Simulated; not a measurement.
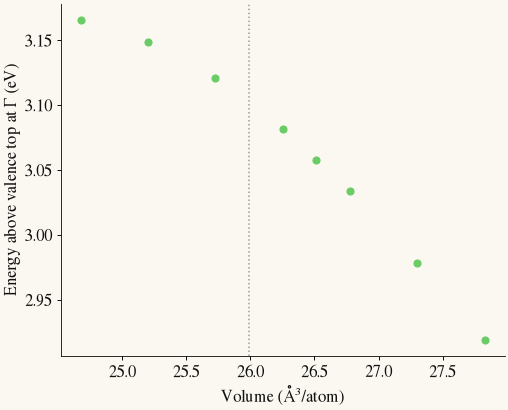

Lowest conduction level at Γ, counted from the valence-band top at Γ. One run is left out (dotted line).

System: RbLuS2, space group R-3m (No. 166), 4 atoms in the primitive cell. The cell is scaled at fixed shape and fractional positions. At 26.25 Å³/atom, a = 3.991 Å, c = 22.838 Å (hexagonal axes). Level of theory: PBEsol, all-electron LAPW, no spin polarisation, no spin-orbit coupling, 9×9×9 k mesh, Fermi-Dirac smearing of 0.01 eV.

| volume | Γ (eV) | pressure (GPa) |
| --- | --- | --- |
| 24.68 Å³/atom | 3.17 | 1.4 |
| 25.20 Å³/atom | 3.15 | 0.1 |
| 25.73 Å³/atom | 3.12 | −1.0 |
| 26.25 Å³/atom | 3.08 | −2.1 |
| 26.52 Å³/atom | 3.06 | −2.5 |
| 26.78 Å³/atom | 3.03 | −3.0 |
| 27.30 Å³/atom | 2.98 | −3.8 |
| 27.83 Å³/atom | 2.92 | −4.6 |

### Estimate the values at 25.99 Å³/atom.

A fit through the other points against the logarithm of the volume gives 3.10 eV at Γ (a parabola). The run itself gives 3.10 eV, within 0.01 eV of the estimate.

The smallest gap over all k points computed is 2.06, 2.12, 2.17, 2.19, 2.21, 2.23, 2.25, 2.29 and 2.32 eV in turn; it lies up to 1.10 eV under the lowest value plotted. Spin-orbit coupling is left out, which matters for Lu. LDA, GGA and most meta-GGA functionals understate gaps. Semilocal functionals put the filled 4f levels of Lu too high. A mesh with an odd division misses points of the zone boundary, where a smaller gap can lie.

Time and hardware: 9 timed runs behind this (inputs of 4 atoms) took 1.7 to 2.1 min of wall time each (median 2 min), on one thread of Arm Neoverse V1 or Arm Neoverse V2. Launch command: `dft run input.yaml --threads 1 --pin off --max-ram 4096MiB --backend cpu --events-out ev --progress --plain --runs-dir out`. The hosts were shared, so the times are rough. The program was a development build.
